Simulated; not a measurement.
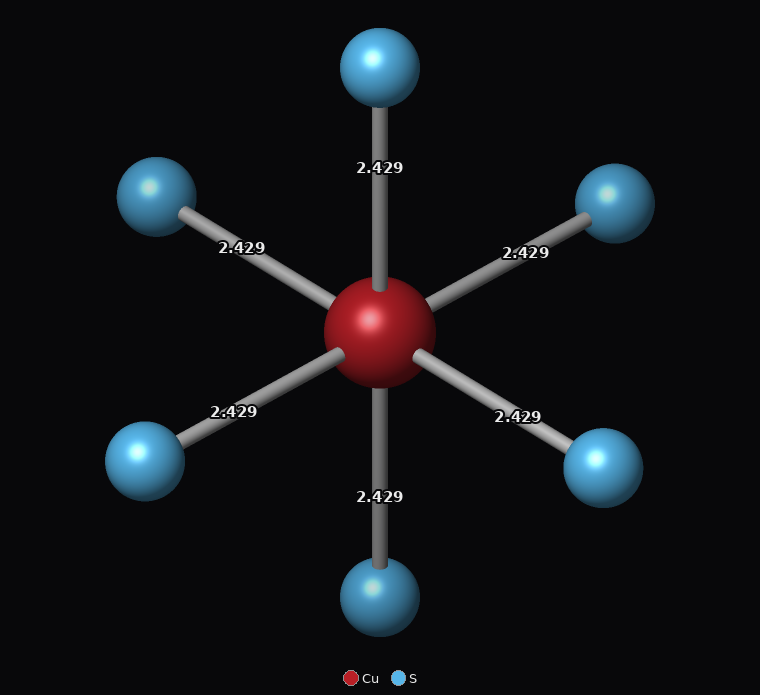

The surroundings of site Cu1 (at 0.000, 0.000, 0.000) in CuS in space group Fm-3m, with bond lengths in Å.

The cell is taken from the end point of a relaxation with DFT r2SCAN, scalar-relativistic, plane waves, PAW.

```xyz
8
Lattice="4.8584 0.0000 0.0000 0.0000 4.8584 0.0000 0.0000 0.0000 4.8584" Properties=species:S:1:pos:R:3 pbc="T T T"
Cu    0.0000    0.0000    0.0000
S     2.4292    0.0000    0.0000
Cu    0.0000    2.4292    2.4292
S     2.4292    2.4292    2.4292
Cu    2.4292    0.0000    2.4292
S     0.0000    0.0000    2.4292
Cu    2.4292    2.4292    0.0000
S     0.0000    2.4292    0.0000
```

Bond valence s = exp((R0 − d)/b), R0 fitted to published crystal structures with b = 0.37 Å; R0 in Å: Cu+–S 1.861; Cu2+–S 2.020.

### Which oxidation state of Cu do these bonds support?

With the Cu+ parameters the computed sum is 6 × 0.215 = 1.29. With the Cu2+ parameters the computed sum is 6 × 0.331 = 1.99. The sum matches its own assumption best for Cu2+, which also balances the formula's charge.

### And over the whole structure?

| site | x, y, z | formal valence | bond-valence sum | difference |
| --- | --- | --- | --- | --- |
| Cu1 | 0.000, 0.000, 0.000 | +2 | 2.01 | 0.01 |
| S1 | 0.500, 0.000, 0.000 | −2 | 2.01 | 0.01 |

These sums include all anions within 5 Å. The global instability index (root mean square of the differences over all atoms) is 0.01 v.u.: little strain.

Timing: the r2SCAN cell relaxation behind this (2 atoms in its input) took 29 s (wall time) on one thread (processor not recorded). The program was a development build.
